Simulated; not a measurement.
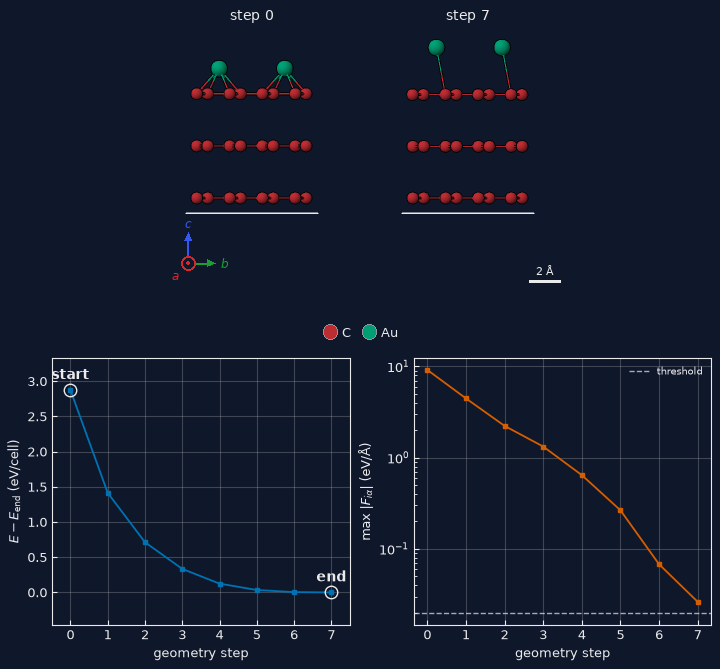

First and last geometry of a constrained relaxation of a slab of composition AuC24 (cut from the Fmmm phase), with the history of the run. Style: ball-and-stick. Shown: the 1 × 2 repeat of the cell, outlined in the plane, without the vacuum (origin shifted), along the a axis.

Case: Au put near a hollow C-C site. The slab is the (0 0 1) face of C with Au on it. 8 atoms are held fixed.

Theory: DFT PBE+D3(BJ), scalar-relativistic, plane waves, PAW. Settings: plane-wave cutoff 420 eV; k-point mesh 6 × 6 × 1; occupations gaussian; smearing width 0.05 eV; collinear spin; dipole correction; atoms relaxed in a fixed cell; force threshold 0.02 eV/Å; at most 70 steps.

Read the history and describe the run.

The run was cut off at its time limit before the relaxation converged, so the last structure is only a point on the way. The energy falls by 2.874 eV per cell of the calculation in 7 geometry steps. The largest force component goes from 9.2 to 0.026 eV/Å. The atom that moves furthest is the Au atom (1.38 Å at 7° to the normal (+c side)). By element the largest moves are Au 1.38 Å, C 0.06 Å. The cell doesn't change. Some distances before and after: Au–C 2.218 → 3.494 Å, Au–C 2.195 → 3.442 Å, Au–C 2.149 → 3.329 Å, Au–C 2.127 → 3.273 Å. Near contacts open, among them: Au–C (2.15 → 3.33 Å), Au–C (2.19 → 3.44 Å), Au–C (2.20 → 3.44 Å), Au–C (2.22 → 3.49 Å). The program noted that the starting moments weren't kept.

Limits of the set-up: the periodic images lie only 4.9 Å apart, so the values are limited by the cell's size.

Cost: the PBE+D3(BJ) relaxation behind this (25 atoms in its input) was stopped at its time limit after 23 min of wall time on 4 threads of Intel Xeon at 2.5 GHz (Skylake/Cascade Lake), with a peak memory of 2.2 GiB. Command: `dft run input.yaml --threads 4 --pin off --max-ram 10240MiB --backend cpu --events-out ev --progress --plain --runs-dir out`. The host was shared, and the program was a development build.
